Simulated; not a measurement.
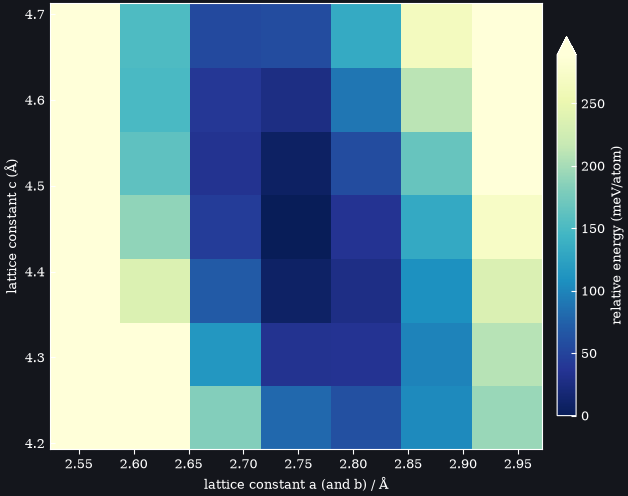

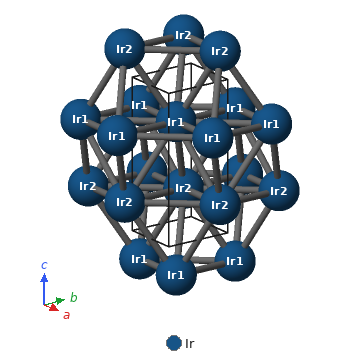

Energy landscape of Ir (P6_3/mmc, No. 194; 2 atoms in the cell). The energy is mapped over the lattice constants a and c of the conventional cell. The first coordinate is: lattice constant a (and b); the second: lattice constant c. Nothing is relaxed (symmetry fixes all fractional coordinates). The scan uses a 7 × 7 grid. Energies: meV/atom, counted from the lowest grid point. The calculation used DFT PBE, scalar-relativistic, plane waves, PAW. Settings: cutoff 420 eV, k-mesh 18×18×10 in the order of the run's cell vectors, gaussian smearing 0.15 eV, no spin polarisation.

Drawn: one coloured cell a grid point, one colour for all values above the top of the scale. The second picture is the structure at the lowest point

**Describe this landscape.**

The lowest grid point is at lattice constant a (and b) = 2.748 Å, lattice constant c = 4.453 Å. No other kind of well shows on this grid. The highest grid point, lattice constant a (and b) = 2.555 Å, lattice constant c = 4.230 Å, lies 746 meV/atom above the lowest. Round the minimum the valley is somewhat tilted: raising lattice constant a (and b) shifts the best value of lattice constant c downwards (coupling k₁₂/√(k₁₁k₂₂) about 0.5).

Grid values (meV/atom):

```tsv
lattice constant c ↓, lattice constant a (and b) →	2.555	2.620	2.684	2.748	2.812	2.876	2.940
4.676	378	152	55	57	133	264	437
4.601	391	150	38	27	90	211	374
4.527	420	162	34	7	57	166	319
4.453	468	190	43	0	36	132	272
4.379	536	236	69	8	28	109	234
4.304	628	303	115	34	36	99	208
4.230	746	394	183	80	60	103	194
```

Each point was launched as `dft run input.yaml --threads 1 --pin off --max-ram 2048MiB --backend cpu --events-out ev --progress --plain --runs-dir out`. Time for the 49 points that were run: 9.3 min on 1 thread of Arm Neoverse N1 (shared host).

PAW datasets: the set soft_1.
